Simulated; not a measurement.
**Pd: 5 runs along one coordinate**

System: Pd (I4/mmm, 1 atom in the cell).
Method: DFT LDA, scalar-relativistic, plane waves, PAW, no spin polarisation.

The 5 runs differ only in the geometry, by a strain of the cell at fixed fractional positions. Against run 3, the strain is εzz = η. The structure derives from an entry of the Crystallography Open Database.

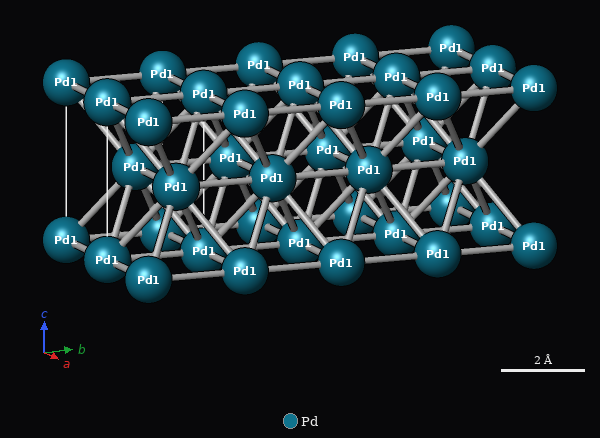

Figure 1. The structure of run 3 (ball-and-stick view of the cell 2 times as large as that of the calculation, set on its symmetry axes, repeated 2 × 4 × 1, seen slightly off an axis; atoms are numbered from 1 in the order of the input).

### Input of run 3
```yaml
crystal:
  lattice:
    - [0.0, 1.789308, 1.9449]
    - [1.789308, 0.0, 1.9449]
    - [1.789308, 1.789308, 0.0]
  atoms:
    - { symbol: Pd, position: [0.0, 0.0, 0.0] }
basis:
  ecutwfc: 420
kpoints:
  mp_grid: { grid: [20, 20, 20] }
hamiltonian:
  xc: lda
scf:
  occupations: { method: gaussian, width: 0.15 }
output:
  forces: true
  stress: true
  eigenvalues: true
```

Command:
```bash
dft run input.yaml --threads 1 --pin off --max-ram 1228MiB --backend cpu --events-out ev --progress --plain --runs-dir out
```

Lattice vectors (Å) and fractional positions of run 3:
```
   0.000000    1.789308    1.944900
   1.789308    0.000000    1.944900
   1.789308    1.789308    0.000000
Pd  0.000000  0.000000  0.000000
```

Run 4 differs from it as follows:
```diff
-    - [0.0, 1.789308, 1.9449]
-    - [1.789308, 0.0, 1.9449]
+    - [0.0, 1.789308, 2.022696]
+    - [1.789308, 0.0, 2.022696]
```

### Results, with one run withheld

| run | strain parameter η (%) | free energy per atom, from the lowest run given (meV) | pressure (GPa) |
| --- | --- | --- | --- |
| 1 | −8.0000 | 454.26 | 83.72 |
| 2 | −4.0000 | 239.41 | 60.07 |
| 3 | 0.0000 | 102.20 | 41.63 |
| 4 | 4.0000 | ? | ? |
| 5 | 8.0000 | 0.00 | 16.24 |

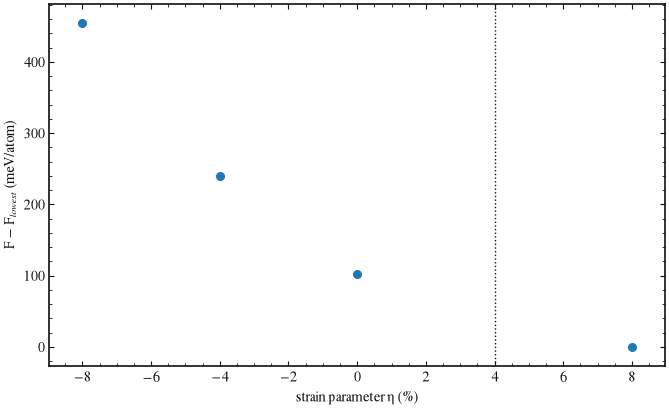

Figure 2. Free energy per atom of the runs given; the dotted line marks run 4.

Estimate the energy of run 4 from the others.

A quadratic polynomial in the coordinate, fitted to the 4 runs given, misses them by at most 4.42 meV per atom. With x = η + 1.0000, it reads F = 129.14 − 32.244 x + 1.9951 x² (meV per atom). At run 4 it gives 17.80 meV per atom, and the run itself gives 26.15. The fit has its minimum at η = 7.0808 %.

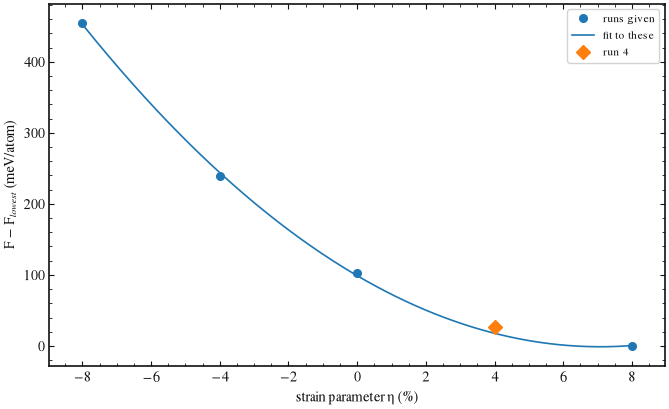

Figure 3. The fit and the withheld run.

### Output, shortened to warnings, some set-up lines, iterations and results (run 4)
```
Basis set: ecut = 420 eV, 263 PW (Γ)
Symmetry: 16 space group operations
k-points: 641 of 8000
Initial density: superposition of atomic densities (neutral atoms: chi_scale 0, normalization atom), corrected by the library's trained network
[...]
SCF iter   1: F=—  HF=-6844.461828 eV  |F-HF|=—  |Δ(HF+E_count)|=         —  Δρ=1.12e-2  dr2=1.05e-2  ethr=1.77e-3  ⟨swp⟩=5.0  Hψ=48042  notcnv=0
SCF iter   2: F=—  HF=-6844.459174 eV  |F-HF|=—  |Δ(HF+E_count)|=   2.65e-3  Δρ=4.79e-3  dr2=1.78e-3  ethr=5.84e-5  ⟨swp⟩=2.5  Hψ=17314  notcnv=0
SCF iter   3: F=—  HF=-6844.458639 eV  |F-HF|=—  |Δ(HF+E_count)|=   5.35e-4  Δρ=2.03e-3  dr2=9.15e-5  ethr=9.90e-6  ⟨swp⟩=2.1  Hψ=11527  notcnv=0
SCF iter   4: F=—  HF=-6844.458635 eV  |F-HF|=—  |Δ(HF+E_count)|=   4.16e-6  Δρ=9.99e-5  dr2=3.46e-7  ethr=5.08e-7  ⟨swp⟩=1.0  Hψ=8371  notcnv=0
SCF iter   5: F=-6844.458635 eV  HF=-6844.458635 eV  |F-HF|=9.98e-10  |Δ(HF+E_count)|=   1.44e-7  Δρ=2.32e-5  dr2=2.19e-8  ethr=1.92e-9  ⟨swp⟩=2.5  Hψ=13031  notcnv=0
SCF iter   6: F=-6844.458635 eV  HF=-6844.458635 eV  |F-HF|=8.73e-11  |Δ(HF+E_count)|=   1.81e-9  Δρ=2.42e-6  dr2=2.10e-10  ethr=1.22e-10  ⟨swp⟩=2.1  Hψ=25236  notcnv=0
SCF 1 converged in 6 iterations: F = -6844.458635 eV  dr2 = 2.10e-10
SCF converged after 6 iterations
Free energy (F): -6844.458635 eV
Harris-Foulkes:  -6844.458635 eV  (|F-HF|=8.73e-11)
Internal energy: -6844.439071 eV  (E = F + TS)
E sigma→0 (E₀):  -6844.448853 eV
Entropy (-TS):   -0.019565 eV (-19.565 meV/atom)
Fermi energy:    23.167718 eV
--- Per-component energies (eV) ---
  E_band       = -84.352795
  E_kinetic    = 517.597377
  E_local      = -1571.735722  (includes V_loc(G=0)·N_el)
  E_nonlocal   = 222.860555
  E_hartree    = 646.444245
  E_xc         = -169.481287
  E_vxc        = -213.689823  (∫ρ·V_xc dr)
  E_paw        = -3623.047599  (= ΣΔE_a)
  E_vpaw       = -332.273690  (= ΣTr[D̂ρ^β])
  E_aug_tail   = 0.000219  (compensation charges beyond the density's cutoff)
  E_ewald      = -2867.757593
  E_core_change = 0.680734  (= ΣΔE_core)
  E_smearing   = -0.019565  (= −TS)
  E_closure    = 0.000000  (closes the sum)
  Σ components = -6844.458635   (vs F -6844.458635, Δ=0.00e0)
--- Forces (eV/Å), atoms counted from 1 ---
  atom   1  Pd     0.00000000     0.00000000     0.00000000
  max |Σ_I F_I| component: 1.97e-31 eV/Å
--- Stress (GPa, compression-positive) ---
       32.957520       0.000000       0.000000
        0.000000      32.957520       0.000000
        0.000000       0.000000      15.910110
  P = ⅓ Tr σ = 27.2750 GPa (272.750 kbar)
```

Time and hardware: 5 timed runs behind this (LDA single point) needed 1.1 to 3.1 s of wall time each (median 2.9 s), on one thread (processor not recorded). The program was a development build.
